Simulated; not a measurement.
**Geometry relaxation of TiS$_{2}$ (part 2 of 2)**

TiS$_{2}$ (3 atoms in the cell); DFT PBE+D3(BJ), scalar-relativistic, plane waves, PAW, no spin polarisation; cutoff 420 eV, 15×15×8 k-mesh, Gaussian smearing of 0.1 eV. The structure derives from an entry of the Crystallography Open Database.

Geometry of the input (Å; fractional positions):
```
3.4120  0.0000  0.0000
-1.7060  2.9549  0.0000
0.0000  0.0000  5.6950
Ti 0.0000  0.0000  0.0000
S  0.3333  0.6667  0.2500
S  0.6667  0.3333  0.7500
```

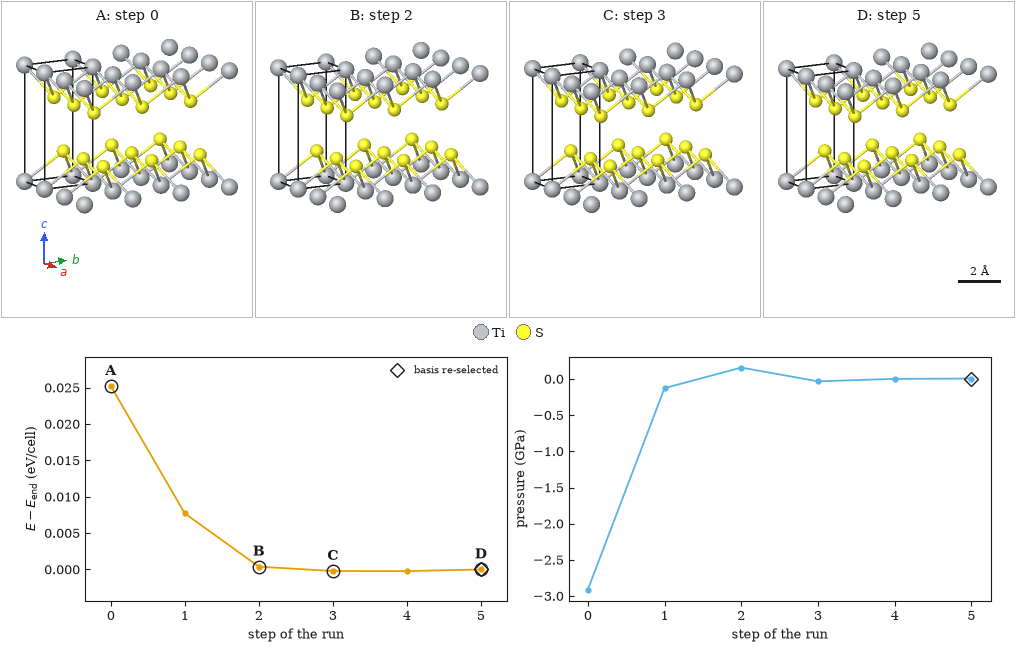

**Figure 1.** Frames of the relaxation (ball-and-stick view of the cell of the calculation, repeated 3 × 3 × 1, seen slightly off an axis) above the curves, on which the letters mark them (the first geometry is step 0 here and step 1 in the log).

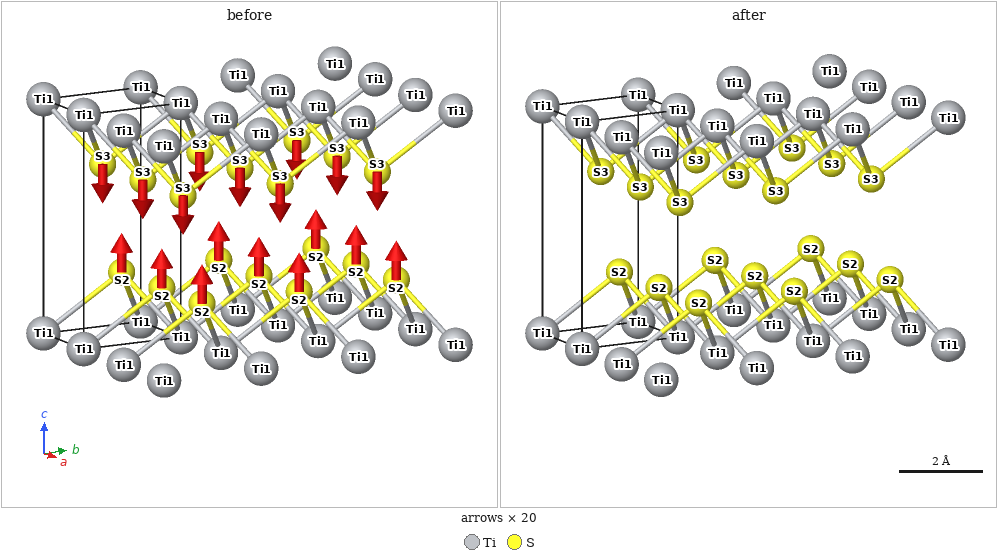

**Figure 2.** Before (left) and after (right) the relaxation, at one scale (ball-and-stick view of the cell of the calculation, repeated 3 × 3 × 1, seen slightly off an axis). The red arrows give the displacements (without the part carried along by the change of the cell), magnified 20 times. The energy falls by 25.4 meV per cell of the calculation in 4 geometry steps. Largest force component: 0.13 eV/Å at the start, 0.00018 eV/Å at the end. Pressure: −2.91 GPa at the start and 0.01 GPa at the end. The largest moves relative to the cell, 0.048 Å, are those of S2 and S3. Ti stays in place. Cell: a = b 3.412 → 3.361 Å (−1.5 %), c 5.695 → 5.520 Å (−3.1 %). Volume −6.0 %. Among the contacts that change: Ti1–S2 2.431 → 2.409 Å. The space group stays P-3m1 (No. 164). A last SCF at the same geometry on a re-selected plane-wave basis shifts the energy by +0.2 meV per cell of the calculation. (Atoms are counted from 1 in the order of the input.)

```
basis re-selected at this cell: Δ(F+E_penalty+E_count) = +2.268e-4 eV, ΔP = +0.005 GPa vs the last step (what re-selecting the basis moved, of the pressure what is left beyond the Pulay correction that the steps carried, after the strain that the cell walked since its last selection, with what the two solves' SCF thresholds leave and, on support functions, any second-order correction that the steps lacked; it is no measure of the basis error at this ecutwfc). This SCF's stress stands 6.79e-3 GPa from its target on what of the cell is left free (relax.cell.stress_tol is 5.00e-2 GPa) and its largest allowed force component is 1.77e-4 eV/Å (relax.f_tol is 5.00e-3 eV/Å): within both
SCF converged after 6 iterations
Free energy (F): -4308.843681 eV
Harris-Foulkes:  -4308.843681 eV  (|F-HF|=0.00e0)
Internal energy: -4308.841625 eV  (E = F + TS)
E sigma→0 (E₀):  -4308.842653 eV
Entropy (-TS):   -0.002056 eV (-0.685 meV/atom)
Fermi energy:    8.665422 eV
--- Per-component energies (eV) ---
  E_band       = -194.836228
  E_kinetic    = 487.163360
  E_local      = -1473.208955  (includes V_loc(G=0)·N_el)
  E_nonlocal   = 62.930775
  E_hartree    = 602.947242
  E_xc         = -293.157954
  E_vxc        = -298.795742  (∫ρ·V_xc dr)
  E_paw        = -2247.008786  (= ΣΔE_a)
  E_vpaw       = -178.820287  (= ΣTr[D̂ρ^β])
  E_aug_tail   = 0.000138  (compensation charges beyond the density's cutoff)
  E_ewald      = -1447.277684
  E_disp       = -1.229761  (pairwise vdW)
  E_smearing   = -0.002056  (= −TS)
  E_closure    = -0.000000  (closes the sum)
  Σ components = -4308.843681   (vs F -4308.843681, Δ=0.00e0)
--- Forces (eV/Å), atoms counted from 1 ---
  atom   1  Ti     0.00000000    -0.00000000     0.00000000
  atom   2  S      0.00000000     0.00000000    -0.00017709
  atom   3  S     -0.00000000    -0.00000000     0.00017709
  max |Σ_I F_I| component: 4.63e-18 eV/Å
--- Stress (GPa, compression-positive) ---
        0.005281       0.000000      -0.000000
       -0.000000       0.005281      -0.000000
       -0.000000      -0.000000       0.006788
  P = ⅓ Tr σ = 0.0058 GPa (0.058 kbar)
--- Band table (eV; the first three rows and the last of 192) ---
  k-point 0: bands = ["-48.8470", "-25.0896", "-25.0380", "-25.0380", "-5.3686", "-3.4573", "2.9829", "5.8835", "5.8835", "8.8303", "8.8303", "8.8395", "9.2131", "9.2131", "9.5531", "12.1430"]
  k-point 1: bands = ["-48.8470", "-25.0896", "-25.0380", "-25.0380", "-5.3194", "-3.5541", "3.1634", "5.8927", "5.8927", "8.3492", "8.7896", "8.7896", "9.2100", "9.2100", "9.8190", "12.2061"]
  k-point 2: bands = ["-48.8470", "-25.0897", "-25.0380", "-25.0380", "-5.1778", "-3.8044", "3.6609", "5.9157", "5.9157", "7.4811", "8.6958", "8.6958", "9.2010", "9.2010", "10.0897", "12.3582"]
  k-point 191: bands = ["-48.8304", "-25.1433", "-25.1433", "-25.0548", "-3.2871", "-3.2871", "4.0548", "4.0548", "4.8063", "5.3848", "6.4395", "6.4395", "9.9728", "10.1711", "10.1711", "12.5487"]
--- Relaxed structure (5 steps of the walk, 5 accepted, 1 SCFs on fresh bases) ---
  F+E_penalty+E_count = -4308.84368141 eV   max|allowed force component| = 1.771e-4 eV/Å   (the final SCF, on the basis selected at the relaxed cell)
  cell:  # Å, volume = 53.9882 Å³
    - [3.360546342476851, -1.816898905765665e-33, -1.7344814951611427e-17]
    - [-1.6802731712384256, 2.9103185031798335, 8.672407475805715e-18]
    - [-2.895038720681012e-17, 9.855957685275912e-33, 5.520119858156674]
  atoms:
    - { symbol: Ti, position: [-4.735111915416866e-34, 8.480349835337657e-35, 4.1883139235612117e-19] }
    - { symbol: S, position: [0.3333333333333333, 0.6666666666666666, 0.25867011780849086] }
    - { symbol: S, position: [0.6666666666666666, 0.3333333333333333, 0.7413298821915092] }
```

Trajectory as extended XYZ (Å, eV, eV/Å), 6 frames, from step=1 to step=6
```
3
Lattice="3.4120 0.0000 0.0000 -1.7060 2.9549 0.0000 0.0000 0.0000 5.6950" Properties=species:S:1:pos:R:3:forces:R:3 step=1 energy=-4308.81847 pressure_GPa=-2.91
Ti    0.0000    0.0000    0.0000    0.0000   0.0000   0.0000
S     0.0000    1.9699    1.4238    0.0000   0.0000  -0.1303
S     1.7060    0.9850    4.2713    0.0000   0.0000   0.1303
3
Lattice="3.3334 0.0000 0.0000 -1.6667 2.8868 0.0000 0.0000 0.0000 5.5197" Properties=species:S:1:pos:R:3:forces:R:3 step=2 energy=-4308.83597 pressure_GPa=-0.13
Ti    0.0000    0.0000    0.0000    0.0000   0.0000   0.0000
S     0.0000    1.9246    1.4552    0.0000   0.0000  -0.2375
S     1.6667    0.9623    4.0644    0.0000   0.0000   0.2375
3
Lattice="3.3573 0.0000 0.0000 -1.6786 2.9075 0.0000 0.0000 0.0000 5.5592" Properties=species:S:1:pos:R:3:forces:R:3 step=3 energy=-4308.84330 pressure_GPa=0.16
Ti    0.0000    0.0000    0.0000    0.0000   0.0000   0.0000
S     0.0000    1.9383    1.4276    0.0000   0.0000   0.0430
S     1.6786    0.9692    4.1316    0.0000   0.0000  -0.0430
3
Lattice="3.3604 0.0000 0.0000 -1.6802 2.9102 0.0000 0.0000 0.0000 5.5257" Properties=species:S:1:pos:R:3:forces:R:3 step=4 energy=-4308.84390 pressure_GPa=-0.03
Ti    0.0000    0.0000    0.0000    0.0000   0.0000   0.0000
S     0.0000    1.9401    1.4284    0.0000   0.0000  -0.0027
S     1.6802    0.9701    4.0973    0.0000   0.0000   0.0027
3
Lattice="3.3605 0.0000 0.0000 -1.6803 2.9103 0.0000 0.0000 0.0000 5.5201" Properties=species:S:1:pos:R:3:forces:R:3 step=5 energy=-4308.84391 pressure_GPa=0.00
Ti    0.0000    0.0000    0.0000    0.0000   0.0000   0.0000
S     0.0000    1.9402    1.4279    0.0000   0.0000  -0.0003
S     1.6803    0.9701    4.0922    0.0000   0.0000   0.0003
3
Lattice="3.3605 0.0000 0.0000 -1.6803 2.9103 0.0000 0.0000 0.0000 5.5201" Properties=species:S:1:pos:R:3:forces:R:3 step=6 energy=-4308.84368 pressure_GPa=0.01
Ti    0.0000    0.0000    0.0000    0.0000   0.0000   0.0000
S     0.0000    1.9402    1.4279    0.0000   0.0000  -0.0002
S     1.6803    0.9701    4.0922    0.0000   0.0000   0.0002
```

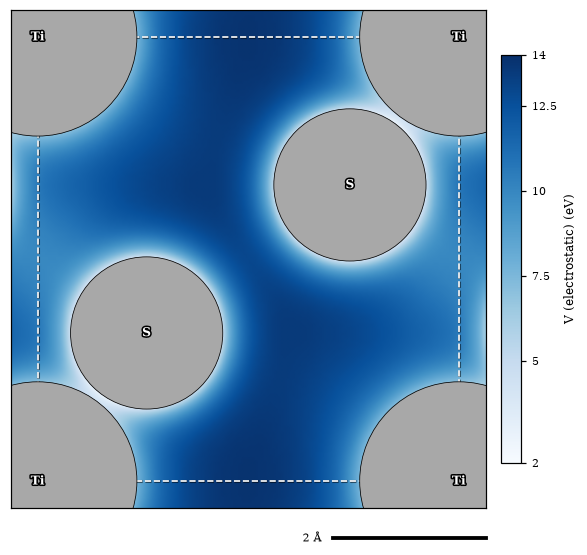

**Figure 3.** Electrostatic potential energy of an electron on the (110) plane of the conventional cell. Grey discs, where drawn, cover atomic cores. The plane passes through Ti and S nuclei. Outside the cores the potential energy rises away from the atoms and is highest about 2.3 Å from the nearest atoms; outside the discs it spans about 12 eV, and its zero is arbitrary. The plotted fields are those of the smooth pseudo-waves, so they aren't physical inside the PAW spheres.

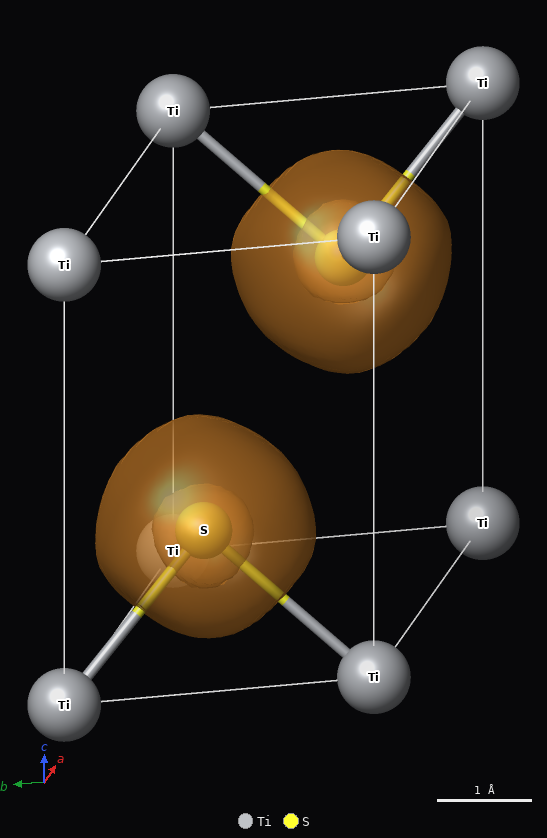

**Figure 4.** Isosurface of the electron localisation function at 0.7 (orange), seen at an oblique angle. Only the valence region is drawn (cores and ρ < 0.01 e/Å³ removed). Sticks mark near contacts. The outline is the cell set on symmetry axes. Values along some short contacts: Ti–S (2.41 Å): the ELF is about 0.50 at the midpoint.

Cost: a run of the PBE+D3(BJ) cell relaxation behind this (3 atoms in its input) needed 53 s on one thread of Arm Neoverse V2, with a peak memory of 0.45 GiB. Launch command: `dft run input.yaml --threads 1 --pin off --max-ram 2560MiB --backend cpu --events-out ev --progress --plain --runs-dir out`. The host was shared, so the time is rough. The program was a development build.
